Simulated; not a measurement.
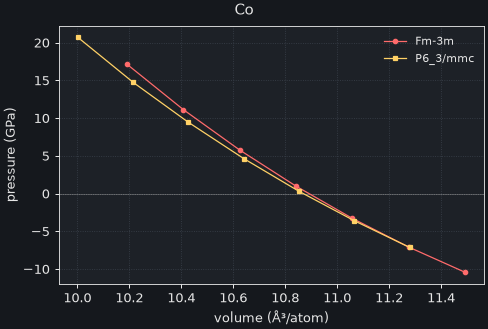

Method: all-electron LAPW DFT, collinear spins; energies at scaled volumes of the given cell, shape and fractions fixed, counted from the fit's minimum, third-order Birch-Murnaghan fit. Level: PBE, collinear spin.

occupations Fermi–Dirac; smearing width 0.05 eV; potentials all electron LAPW, scalar relativistic.

**Figure.** Pressure against volume, with one curve for each structure, for Co.

Settings that differ: Fm-3m: k mesh 13×13×13; P6_3/mmc: k mesh 12×12×7.

The fitted equilibrium volumes, smallest first, are P6_3/mmc 10.869, Fm-3m 10.890 Å³/atom. The fitted bulk moduli, smallest first, are P6_3/mmc 208.3, Fm-3m 220.9 GPa. For Fm-3m, the pressure falls from 17.14 GPa at volume 10.19 Å³/atom to −10.42 GPa at 11.49 Å³/atom, and changes sign near 10.89 Å³/atom. For P6_3/mmc, the pressure falls from 20.71 GPa at volume 10.00 Å³/atom to −7.12 GPa at 11.28 Å³/atom, and changes sign near 10.87 Å³/atom.

Timing: of two timed runs behind this (PBE equation of state), the shorter needed 47 s of wall time and the longer 2.7 min, on 2 threads of Arm Neoverse V1 or Intel Xeon Platinum 8488C (Sapphire Rapids). The hosts were shared, so the times are rough. The program was a development build.
